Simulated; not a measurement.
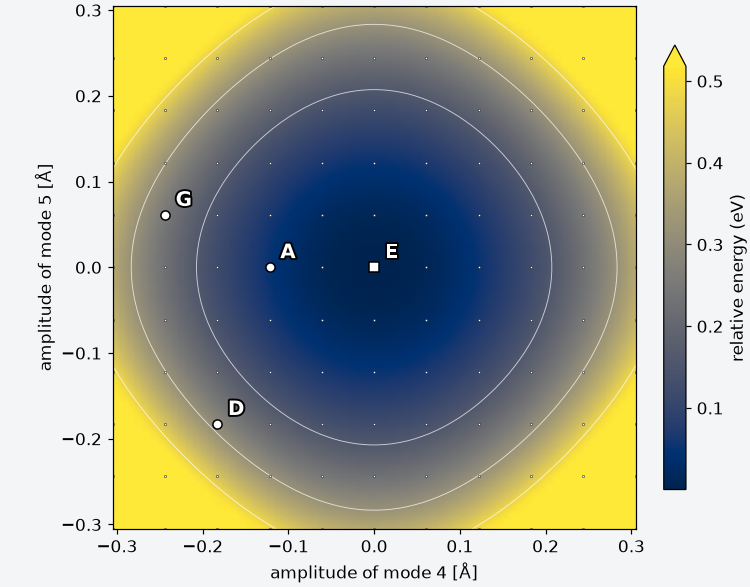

SiRu (Pm-3m, No. 221; 2 atoms in the cell). 
- The energy is mapped over two normal modes frozen in (zone-centre modes of the 2-atom cell of this scan).
- The first coordinate is: amplitude of mode 4 (221 cm⁻¹), largest displacement; the second: amplitude of mode 5 (221 cm⁻¹), largest displacement.
- Nothing is relaxed (the cell and all other modes fixed).
- The grid has 11 × 11 points; 21 points were computed and 100 follow by symmetry.
- Points are written as (first, second).
- Energies: eV per cell, counted from the lowest grid point.
- Level of theory: DFT PBE, scalar-relativistic, plane waves, PAW. Settings: cutoff 420 eV, k-mesh 16×16×16, gaussian smearing 0.15 eV, no spin polarisation.

Drawn: a smooth colour map with a few white contour lines, dots at the grid points, one colour for all values above the top of the scale, lettered points. Between grid points the surface is interpolated.

Question: Rank the lettered points by energy, lowest first.

Answer: E (0.00 eV), A (0.05 eV), G (0.25 eV), D (0.30 eV).

Question: What kind of point is each of A, D, E, G: minimum, saddle, maximum or slope?

Answer: A: on a slope; D: on a slope; E: minimum; G: on a slope. (In these two coordinates alone; a stationary point may lie a little off the grid point.)

Cost: the run behind this (2 atoms in its input) needed 8.3 min on one thread of Arm Neoverse V1. Launch command: `dft run input.yaml --threads 1 --pin off --max-ram 2048MiB --backend cpu --events-out ev --progress --plain --runs-dir out`. The host was shared, so the time is rough. The program was a development build.
